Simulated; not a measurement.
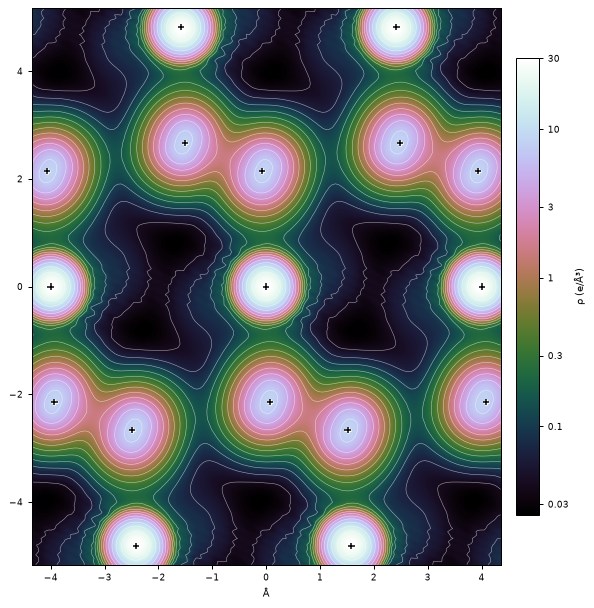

The valence charge density (pseudo) on a plane through atoms (crosses mark nuclei in the plane).

Level of theory: DFT PBEsol, scalar-relativistic, plane waves, PAW.

Candidates:
A. MgO2, a = 3.11 Å, b = 3.11 Å, c = 4.00 Å, α = 67.13°, β = 67.13°, γ = 60.00°. Space group P-1; a structure from a database of computed crystals, not necessarily the ambient phase; changed on purpose from its base cell (mode 4 frozen in at -0.106 Å, strain +e along z and -e/2 along x and y +0.0350); not relaxed (largest force 1.6 eV/Å); computed pressure about −3 GPa in this cell; PAW files of the earlier set (soft_1).
B. SrTiO3, a = 7.65 Å, b = 7.50 Å, c = 5.33 Å, α = 90.00°, β = 133.68°, γ = 90.00°. Space group C2/m; changed on purpose from its base cell (equal engineering shear yz, xz and xy +0.0267, equal normal strain along x, y and z -0.0200); computed pressure about 13 GPa in this cell; computed without spin polarisation; PAW files of the earlier set (soft_1).

Which system is this?

Answer. Candidate A: MgO2 on the (11̄0) plane of the conventional cell, which holds Mg and O. Mg–O (2.15 Å): the density is about 0.31 e/Å³ at the midpoint.

Cost: of two timed runs behind this (PBEsol single point; inputs of 3 to 10 atoms), the shorter took 48 s of wall time and the longer 65 s, on 1 to 4 threads of Arm Neoverse N1. Launch command of the longer: `dft run input.yaml --threads 1 --pin off --max-ram 2048MiB --backend cpu --events-out ev --progress --plain --runs-dir out`. The hosts were shared, and the program was a development build.
